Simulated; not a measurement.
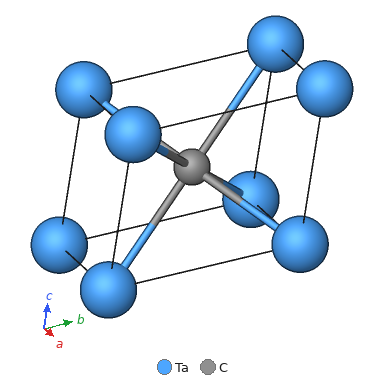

System: a slab cut from TaC (slab content Ta₁₁C₁₁), space group Fm-3m (No. 225). The picture shows the bulk cell.

Structure:
```
CELL_PARAMETERS angstrom
0.00000 2.23760 2.23760
2.23760 0.00000 2.23760
2.23760 2.23760 0.00000
ATOMIC_POSITIONS crystal
Ta 0.00000 0.00000 0.00000
C 0.50000 0.50000 0.50000
```

Method: spacing and rumpling of the atomic planes of a slab cut from the relaxed bulk cell along the Miller plane (conventional indices), bottom to top, after all atoms relax, plane waves with PAW datasets, Γ-centred k mesh. Level: PBE, no spin polarisation.

| setting | value |
| --- | --- |
| space group in which the indices count | 225 |
| Miller index h | 2 |
| Miller index k | 1 |
| Miller index l | 0 |
| top plane | TaC |
| bottom plane | TaC |
| planes | 11 |
| surface cell | (1, 1) |
| slab thickness as cut | 10.01 Å |
| vacuum | 15 Å |
| surface area | 22.39 Å² |
| surface a | 4.475 Å |
| surface b | 5.481 Å |
| surface angle | 114.1 ° |
| slab atoms | 22 |
| wave cutoff | 420 eV |
| k mesh | 9×7×1 |
| occupations | Gaussian |
| smearing width | 0.1 eV |
| boundary | dipole corrected |

Predict the spacing change of each pair of planes. The cases: 1–2; 2–3; 3–4; 4–5; 5–6; 6–7; 7–8; 8–9; 9–10; 10–11.

The least value, −0.125 Å, is that of 2–3 and 9–10, and the largest, 0.107 Å, that of 3–4 and 8–9.

```
pair of planes  spacing change (Å)  spacing to next (Å)
           1–2              -0.023                0.977
           2–3              -0.125                0.876
           3–4               0.107                1.108
           4–5              -0.056                0.944
           5–6               0.029                1.029
           6–7               0.029                1.029
           7–8              -0.056                0.944
           8–9               0.107                1.108
          9–10              -0.125                0.876
         10–11              -0.023                0.977
```

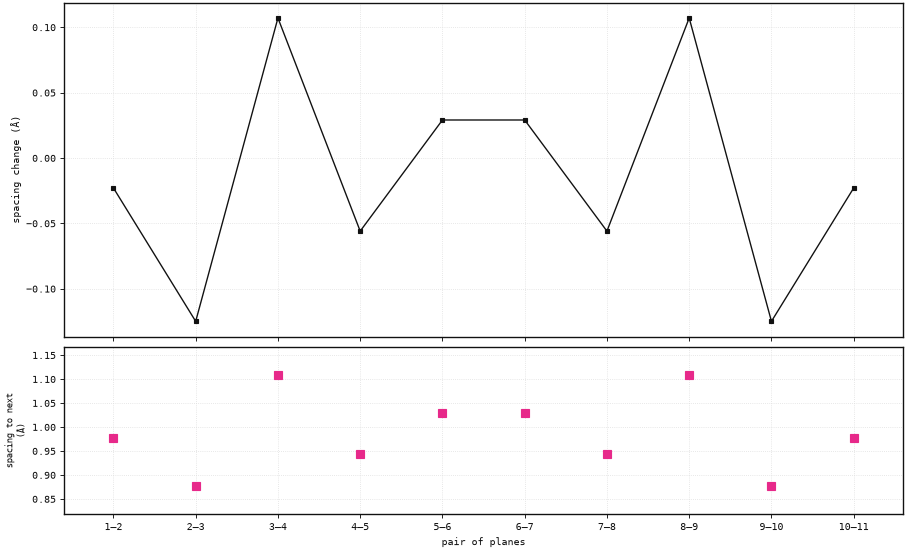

Note: coarse k mesh in the bulk run; k mesh lowers the symmetry; k mesh lowers the symmetry in the bulk run; no spin-orbit coupling, which matters for these elements; xc potential rough in thin density.

Wall-clock times: PBE cell relaxation (2 atoms), 2.2 s; PBE single point (2 runs, 2 to 22 atoms), 2.4 to 32 s each; PBE relaxation (22 atoms), 5.2 min. They ran on 8 threads of Arm Neoverse V2. Launch command: `dft run input.yaml --threads 8 --pin off --max-ram 15360MiB --backend cpu --events-out ev --progress --plain --runs-dir out`. The times give a sense of scale, and aren't a controlled comparison. The hosts were shared, and the program was a development build.
